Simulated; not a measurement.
System: KNiF$_{3}$, space group Pm-3m (No. 221), 5 atoms in the cell, KNiF3 type.

```yaml
crystal:
  lattice:
    - [4.00000, 0.00000, 0.00000]
    - [0.00000, 4.00000, 0.00000]
    - [0.00000, 0.00000, 4.00000]
  atoms:
    - { symbol: K, position: [0.00000, 0.00000, 0.00000] }
    - { symbol: Ni, position: [0.50000, 0.50000, 0.50000] }
    - { symbol: F, position: [0.50000, 0.50000, 0.00000] }
    - { symbol: F, position: [0.00000, 0.50000, 0.50000] }
    - { symbol: F, position: [0.50000, 0.00000, 0.50000] }
```

DFT LDA, spin-orbit coupling, plane waves, PAW, 5×5×5 k mesh, 420 eV cutoff.

How will the Ni d shell be filled?

Counting eigenvalues over 0.6 as filled, Ni has 8 filled d states (d⁸); the eigenvalues sum to 8.3. The small eigenvalues come from mixing with neighbours' orbitals.

The run is magnetic, with a net spin moment of 2.0 μB a cell, so time reversal doesn't pair the spinor levels. Start of the run: natural orbitals of the symmetric run, filled by rank. Such runs often end in metastable states, so this need not be the lowest one. The cell is at −5 GPa in this functional.

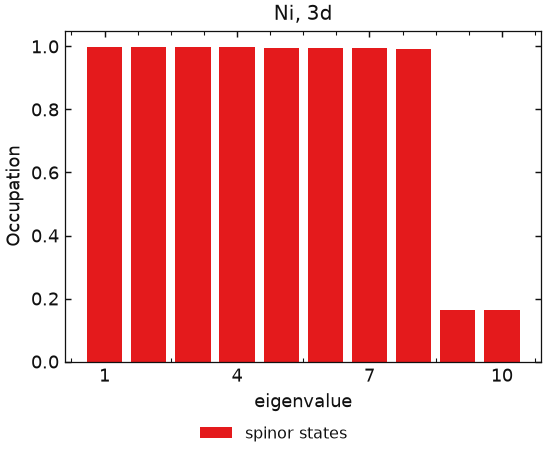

Eigenvalues of the local occupation matrix of the d shell (Löwdin-orthogonalised atomic projectors).

Cost: the run behind this (5 atoms in its input) took 28 s of wall time on 4 threads of Arm Neoverse V1, with a peak memory of 0.71 GiB. Command: `dft run input.yaml --threads 4 --pin off --max-ram 6144MiB --backend cpu --events-out ev --progress --plain --runs-dir out`. The host was shared with other jobs. The program was a development build.
